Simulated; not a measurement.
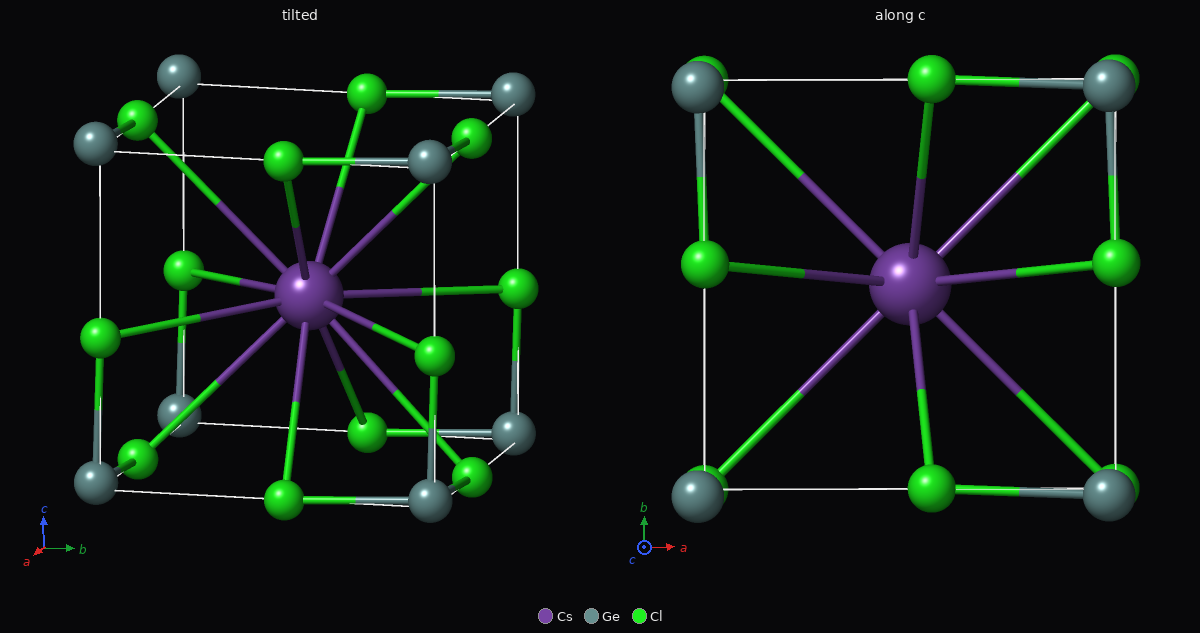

Crystal structure, ball-and-stick style, seen slightly off an axis and along the c axis. Atoms at the boundary of the unit cell (the box) are drawn once for each face, edge or corner they touch.

CsGeCl₃, a = 5.490 Å, b = 5.465 Å, c = 5.490 Å, α = 90.20°, β = 89.68°, γ = 89.80°. Strictly the space group is Cm (No. 8, within 0.01 Å). It is a distorted form of a primitive cubic structure, space group Pm-3m (No. 221) within 0.60 Å: cubic perovskite. Starting structure: a structure listed in the Materials Project. The cell was then strained or its atoms displaced on purpose. It went into a calculation with the program.

This one geometry was computed with an electronic-structure code (DFT, plane waves, PAW) at three levels of theory: r2SCAN, PBE and HSE06. It was relaxed with r2SCAN and then strained.

How does the band gap change with the level of theory?

PBE: a gap of 2.19 eV, indirect, though the smallest direct gap is only 5 meV larger; r2SCAN: a gap of 2.50 eV, direct; HSE06: a gap of 2.95 eV, direct.

Collect the results in a table.

| level | cutoff (eV) | k-mesh of the run's cell | gap (eV) | pressure (GPa) |
| --- | --- | --- | --- | --- |
| r2SCAN | 500 | 6×6×6 | 2.50 | -0.1 |
| PBE | 420 | 6×6×6 | 2.19 | 0.9 |
| HSE06 | 420 | 4×4×4 | 2.95 | 0.3 |

Gaps are taken on the k-mesh, the band path or extra points of each run.

Wall time of the runs with 5 atoms in the input: PBE single point, 13 s; r2SCAN single point, 26 s; HSE06 single point, 5.7 min. They ran on 4 threads of AMD EPYC (Zen 3). Launch command: `dft run input.yaml --threads 4 --pin off --max-ram 4608MiB --backend cpu --events-out ev --progress --plain --runs-dir out`. Each time covers all that its run computed. The hosts were shared with other jobs. The program was a development build.
